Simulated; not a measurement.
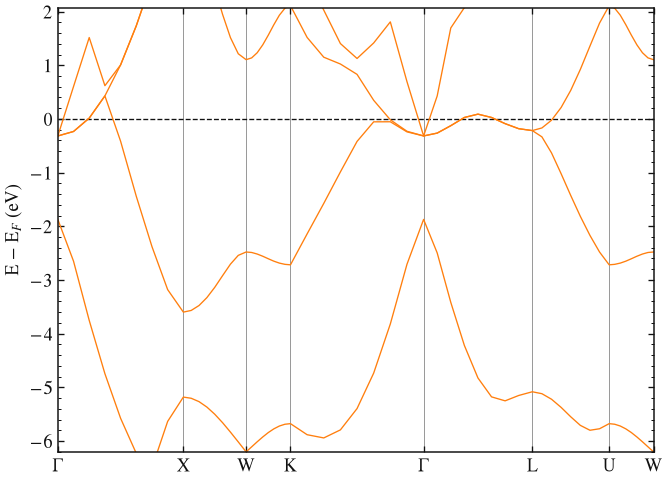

Band structure. Energies are counted from the Fermi level. The path runs straight from each named point to the next.

Question: Which of these calculations gave it?
A. FeGe, space group P6/mmm, 6 atoms in the cell (a = 4.998 Å, c = 4.116 Å (hexagonal axes)); PBEsol
B. CdI2-type MoS2, space group P-3m1 (No. 164), 3 atoms in the cell (a = 3.227 Å, c = 6.312 Å (hexagonal axes)); PBEsol+U
C. fluorite-type ZrH2, space group Fm-3m (No. 225), 3 atoms in the primitive cell (cubic a = 4.818 Å); r2SCAN

Answer: C. A metal: bands cross the Fermi level along this path. A face-centred cubic lattice: the path Γ–X–W–K–Γ–L–U–W runs through the special points of its Brillouin zone.

Method: r2SCAN, all-electron LAPW, no spin polarisation, no spin-orbit coupling, 10×10×10 k mesh, Fermi-Dirac smearing of 0.05 eV.

The cell is a database's computed one. Bands are joined in order of energy, so crossings between the computed points show as kinks or gaps.

Run times: 3 timed runs behind this (inputs of 3 to 6 atoms) took 3.7 to 86 s of wall time each, on 1 to 2 threads of various Arm Neoverse and Intel Xeon processors. The hosts were shared, and the program was a development build.
